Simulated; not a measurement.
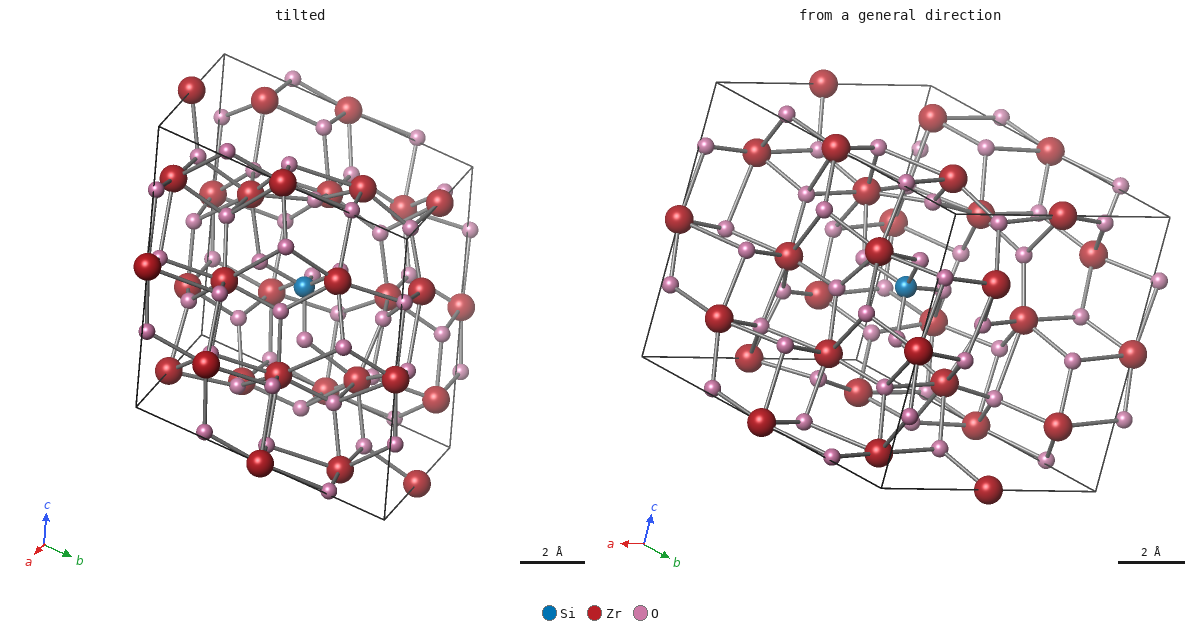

View slightly off an axis and from a general direction, drawn as a ball-and-stick model. The box is the supercell; atoms on or close to its faces, edges and corners are drawn wherever they repeat. The host is ZrO2, in a cell of 48 sites, and the cell is neutral.

> What defect is present?

Silicon on a zirconium site (a substitutional impurity). It is bonded to four O in a distorted tetrahedral arrangement at about 1.7 Å. Some metal-metal contacts may not be counted.

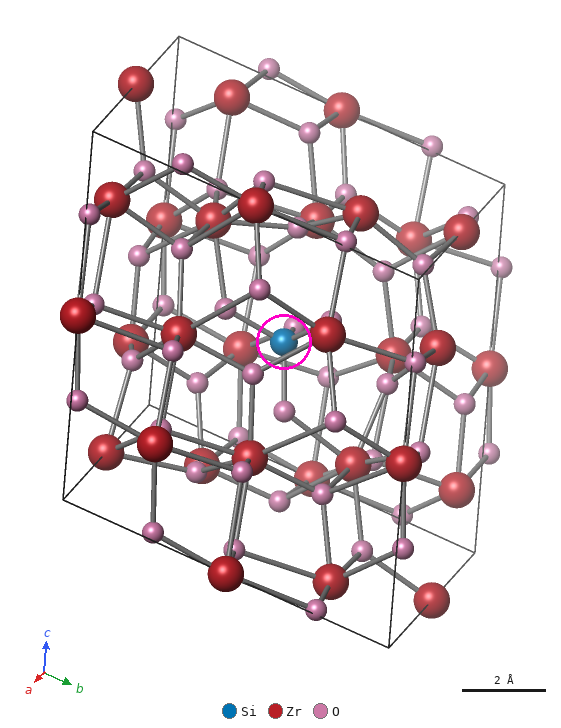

The same cell with a ring at the defect's site.

The atoms were relaxed in the host's cell with DFT PBE, scalar-relativistic, plane waves, PAW.

Cost: a run of the PBE relaxation behind this (48 atoms in its input) took 4.5 min (wall time) on 4 threads of Arm Neoverse V1, with a peak memory of 2.1 GiB. The machine was shared with other jobs. The program was a development build.
